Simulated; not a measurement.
## A series of single points on AlNi

System: AlNi (4 atoms in the cell).
Method: DFT PBE, scalar-relativistic, plane waves, PAW, no spin polarisation.

The 8 runs differ only in the geometry, by a shift of atoms along one path in a fixed cell. The shift s is measured from run 5: Al1 moves along the Cartesian direction (−0.71, −0.71, 0.00), and Al2 with it in fixed proportion. The structure derives from an entry of the Crystallography Open Database.

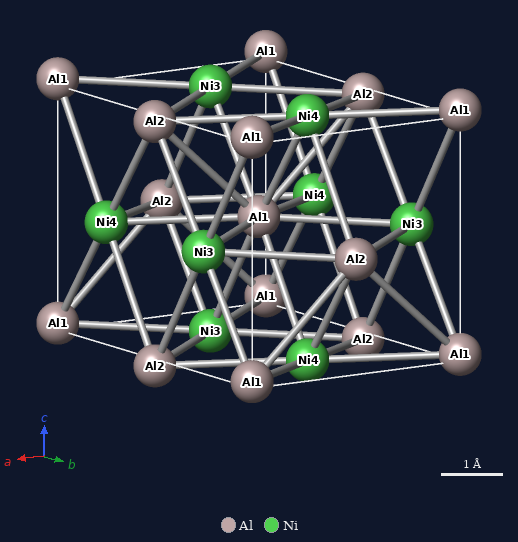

Figure 1. The structure of run 5 (ball-and-stick view of the cell 2 times as large as that of the calculation, set on its symmetry axes, seen at an oblique angle; atoms are numbered from 1 in the order of the input).

**Input of run 5**
```yaml
crystal:
  lattice:
    - [-2.893083528, 0.0, -2.893083528]
    - [0.0, -2.893083528, -2.893083528]
    - [-2.893083528, -2.893083528, 0.0]
  atoms:
    - { symbol: Al, position: [0.0, 0.0, 0.0274964453] }
    - { symbol: Al, position: [0.5, 0.5, 0.4725035547] }
    - { symbol: Ni, position: [0.25, 0.25, 0.25] }
    - { symbol: Ni, position: [0.75, 0.75, 0.75] }
basis:
  ecutwfc: 420
kpoints:
  mp_grid: { grid: [18, 18, 18] }
hamiltonian:
  xc: pbe
scf:
  occupations: { method: gaussian, width: 0.15 }
output:
  forces: true
  stress: true
  eigenvalues: true
```

Command:
```bash
dft run input.yaml --threads 2 --pin off --max-ram 5120MiB --backend cpu --events-out ev --progress --plain --runs-dir out
```

Run 7 differs from it as follows:
```diff
-    - { symbol: Al, position: [0.0, 0.0, 0.0274964453] }
-    - { symbol: Al, position: [0.5, 0.5, 0.4725035547] }
+    - { symbol: Al, position: [0.0, 0.0, 0.0549928905] }
+    - { symbol: Al, position: [0.5, 0.5, 0.4450071095] }
```

**Results, with one run withheld**

```csv
run,shift s of Al1 (Å),"free energy per atom, from the lowest run given (meV)",pressure (GPa),force along the path (eV/Å)
1,−0.4125,254.38,9.15,7.332
2,−0.2625,57.41,2.26,3.326
3,−0.0750,0.00,0.15,−0.801
4,−0.0375,11.31,0.57,−1.615
5,0.0000,30.35,1.27,−2.453
6,0.0750,92.86,3.54,−4.244
7,0.1125,?,?,?
8,0.1500,190.80,6.98,−6.242
```

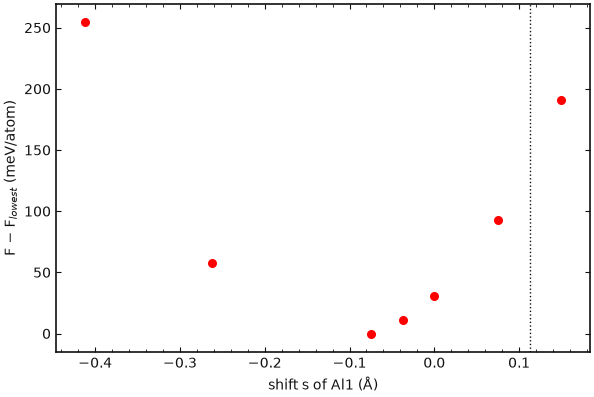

Figure 2. Free energy per atom of the runs given; the dotted line marks run 7.

Fit the runs given and predict run 7.

A cubic polynomial in the coordinate, fitted to the 7 runs given, misses them by at most 1.89 meV per atom. With x = s + 0.0804, it reads F = −2.6009 + 188.15 x + 2844 x² − 151.22 x³ (meV per atom). At run 7 it gives 138.43 meV per atom, and the run itself gives 137.15. The slope of the fit gives a force −dF/ds of −5.074 eV/Å along the path (summed over the atoms that move), and the printed forces give −5.214 eV/Å. The fit has its minimum at s = −0.1134 Å.

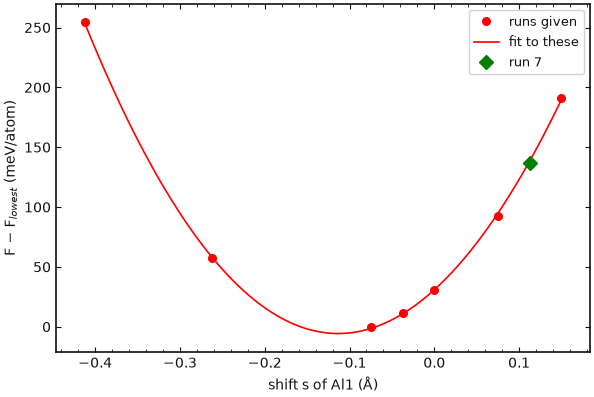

Figure 3. The fit and the withheld run.

**Output, shortened to warnings, some set-up lines, iterations and results (run 7)**
```
Basis set: ecut = 420 eV, 941 PW (Γ), exchange–correlation on 60×60×60 points (8 copies of the dense FFT grid, shifted against one another)
Symmetry: 8 space group operations
k-points: 865 of 5832
Initial density: superposition of atomic densities (neutral atoms: chi_scale 0, normalization atom), corrected by the library's trained network
[...]
SCF iter   1: F=—  HF=-12756.507168 eV  |F-HF|=—  |Δ(HF+E_count)|=         —  Δρ=1.32e-3  dr2=2.43e-4  ethr=1.77e-3  ⟨swp⟩=5.2  Hψ=97597  notcnv=0
SCF iter   2: F=—  HF=-12756.507018 eV  |F-HF|=—  |Δ(HF+E_count)|=   1.49e-4  Δρ=7.84e-4  dr2=1.42e-4  ethr=5.78e-7  ⟨swp⟩=2.2  Hψ=45696  notcnv=0
SCF iter   3: F=—  HF=-12756.507057 eV  |F-HF|=—  |Δ(HF+E_count)|=   3.85e-5  Δρ=3.75e-4  dr2=4.06e-5  ethr=3.39e-7  ⟨swp⟩=2.1  Hψ=32920  notcnv=0
SCF iter   4: F=—  HF=-12756.507051 eV  |F-HF|=—  |Δ(HF+E_count)|=   5.76e-6  Δρ=9.78e-5  dr2=4.16e-6  ethr=9.67e-8  ⟨swp⟩=2.6  Hψ=33892  notcnv=0
SCF iter   5: F=—  HF=-12756.507050 eV  |F-HF|=—  |Δ(HF+E_count)|=   1.19e-6  Δρ=2.00e-5  dr2=2.73e-7  ethr=9.92e-9  ⟨swp⟩=2.4  Hψ=32902  notcnv=0
SCF iter   6: F=-12756.507050 eV  HF=-12756.507050 eV  |F-HF|=1.82e-10  |Δ(HF+E_count)|=   9.50e-8  Δρ=4.66e-6  dr2=6.81e-9  ethr=2.38e-10  ⟨swp⟩=5.2  Hψ=90606  notcnv=0
SCF 1 converged in 6 iterations: F = -12756.507050 eV  dr2 = 6.81e-9
SCF converged after 6 iterations
Free energy (F): -12756.507050 eV
Harris-Foulkes:  -12756.507050 eV  (|F-HF|=1.82e-10)
Internal energy: -12756.488612 eV  (E = F + TS)
E sigma→0 (E₀):  -12756.497831 eV
Entropy (-TS):   -0.018438 eV (-4.609 meV/atom)
Fermi energy:    13.725908 eV
--- Per-component energies (eV) ---
  E_band       = -682.309034
  E_kinetic    = 622.570447
  E_local      = -8942.669014  (includes V_loc(G=0)·N_el)
  E_nonlocal   = 1296.465962
  E_hartree    = 3846.700945
  E_xc         = -252.503211
  E_vxc        = -281.149542  (∫ρ·V_xc dr)
  E_paw        = -4201.309141  (= ΣΔE_a)
  E_vpaw       = -1070.934796  (= ΣTr[D̂ρ^β])
  E_aug_tail   = 0.000977  (compensation charges beyond the density's cutoff)
  E_ewald      = -5125.745577
  E_smearing   = -0.018438  (= −TS)
  E_closure    = 0.000000  (closes the sum)
  Σ components = -12756.507050   (vs F -12756.507050, Δ=0.00e0)
--- Forces (eV/Å), atoms counted from 1 ---
  atom   1  Al     1.84344537     1.84344537     0.00000000
  atom   2  Al    -1.84344537    -1.84344537     0.00000000
  atom   3  Ni    -0.00000000    -0.00000000     0.00000000
  atom   4  Ni    -0.00000000    -0.00000000    -0.00000000
  max |Σ_I F_I| component: 2.22e-16 eV/Å
--- Stress (GPa, compression-positive) ---
        5.806539       2.394452       0.000000
        2.394452       5.806539      -0.000000
        0.000000       0.000000       3.721019
  P = ⅓ Tr σ = 5.1114 GPa (51.114 kbar)
```

Notes: The run has no spin polarisation, so a magnetic state may lie lower.

Cost: 8 timed runs behind this (PBE single point; inputs of 4 atoms) took 18 to 19 s of wall time each (median 18 s), on 2 threads of Arm Neoverse V2. The hosts were shared, and the program was a development build.
